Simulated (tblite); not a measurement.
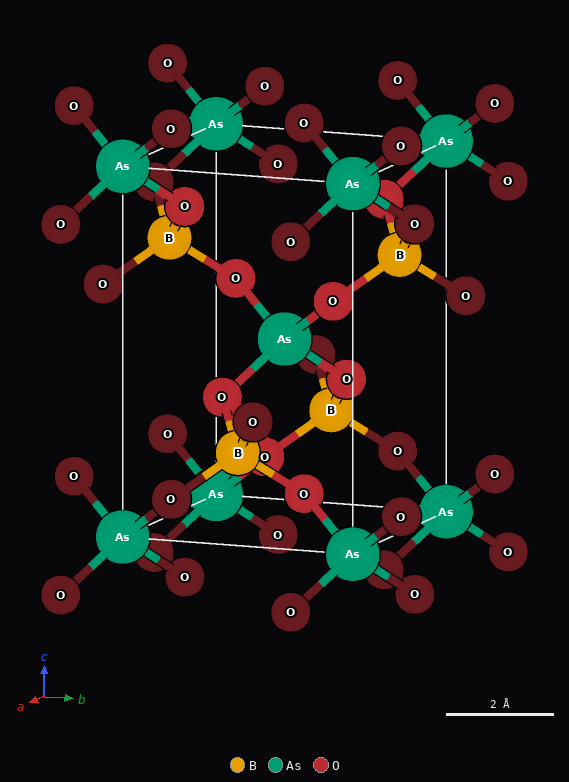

*The input geometry (ball-and-stick view of the cell 2 times as large as that of the calculation, set on its symmetry axes, seen slightly off an axis; neighbours outside the cell are drawn fainter).*

Near neighbours in the crystal (not all of them lie inside the picture): B has 4 O at 1.53 Å; As has 4 O at 1.75 Å; O has 1 As at 1.75 Å and 1 B at 1.53 Å.

Single-point calculation, with input and output: BAsO4

BAsO4 (6 atoms in the cell), computed with GFN2-xTB tight binding on a periodic cluster of cells at the zone centre (tblite 0.8.0).

The structure derives from an entry of the Crystallography Open Database. The geometry comes from this level: r2SCAN (a point of a series of volumes). It belongs to a series of runs on one base structure; here: volume +12%.

Input
```python
import json
from ase import Atoms
from ase.build import make_supercell
from ase.units import Bohr, GPa, Hartree
from tblite.interface import Calculator

atoms = Atoms(['B', 'As', 'O', 'O', 'O', 'O'],
              cell=[[-2.32890733, 2.32890733, 3.53778321], [2.32890733, -2.32890733, 3.53778321], [2.32890733, 2.32890733, -3.53778321]],
              scaled_positions=[[0.75, 0.25, 0.5], [0.0, 0.0, 0.0], [0.407980319, 0.290498006, 0.433418818], [0.709501994, 0.142920812, 0.117482313], [0.857079188, 0.974561501, 0.566581182], [0.025438499, 0.592019681, 0.882517687]],
              pbc=True)
cluster = make_supercell(atoms, [[0, 2, 2], [2, 0, 2], [2, 2, 0]])
calc = Calculator('GFN2-xTB', cluster.numbers, cluster.positions / Bohr, lattice=cluster.cell[:] / Bohr, periodic=cluster.pbc)
calc.set('temperature', 0.02 / Hartree)
calc.set('max-iter', 150)
res = calc.singlepoint()
levels = res.get('orbital-energies') * Hartree
nv = round(res.get('orbital-occupations').sum() / 2)
cells = len(cluster) // len(atoms)
out = {'energy_per_cell': res.get('energy') * Hartree / cells, 'homo': levels[nv - 1], 'lumo': levels[nv],
       'stress': (-res.get('virial') * Hartree / cluster.get_volume() / GPa).tolist(), 'charges': res.get('charges')[:len(atoms)].tolist(), 'electrons': 2 * nv / cells}
json.dump(out, open('results.json', 'w'))
for key, value in out.items():
    print(key, value)
```

Command:
```bash
python run.py
```

The program's output
```
------------------------------------------------------------
  cycle        total energy    energy error   density error
------------------------------------------------------------
      1     -308.2512208901  -3.0875412E+02   4.6726649E-01
      2     -320.1973876118  -1.1946167E+01   2.0551956E-01
      3     -320.4356325674  -2.3824496E-01   1.0060965E-01
      4     -320.4815257522  -4.5893185E-02   2.8906234E-02
      5     -320.5169496774  -3.5423925E-02   1.5691810E-02
      6     -320.5258403460  -8.8906686E-03   4.2228038E-03
      7     -320.5255916880   2.4865800E-04   4.5574878E-03
      8     -320.5277565484  -2.1648604E-03   7.1823701E-04
      9     -320.5278092002  -5.2651814E-05   8.1500387E-05
     10     -320.5278092912  -9.1049742E-08   3.8646282E-05
     11     -320.5278094669  -1.7570187E-07   6.6123570E-06
------------------------------------------------------------

 total:                                   6.149 sec
energy_per_cell -545.1253721843577
homo -14.312683451566942
lumo -9.243430037593933
stress [[-13.968165074794904, -3.5325546958632447e-07, 7.544775072869214e-07], [-3.532554694069472e-07, -13.96816497542663, -3.356794731103514e-07], [7.544775074847424e-07, -3.356794733951812e-07, -14.286912080163425]]
charges [0.6265253095568757, 0.42876786964406854, -0.26382378450822497, -0.26382315728598216, -0.2638234821511851, -0.2638236503534861]
electrons 32.0
```

Summary

- outcome: converged
- space group (tolerance 0.01 Å): I-4 (82)
- electrons treated: 32
- total energy: −545.1254 eV
- band gap: 5.07 eV
- pressure: −14.07 GPa
- hardware: 1 thread of Arm Neoverse V2, 24 GiB of memory available, shared host
- wall time: 6.6 s
- peak memory: 0.12 GiB
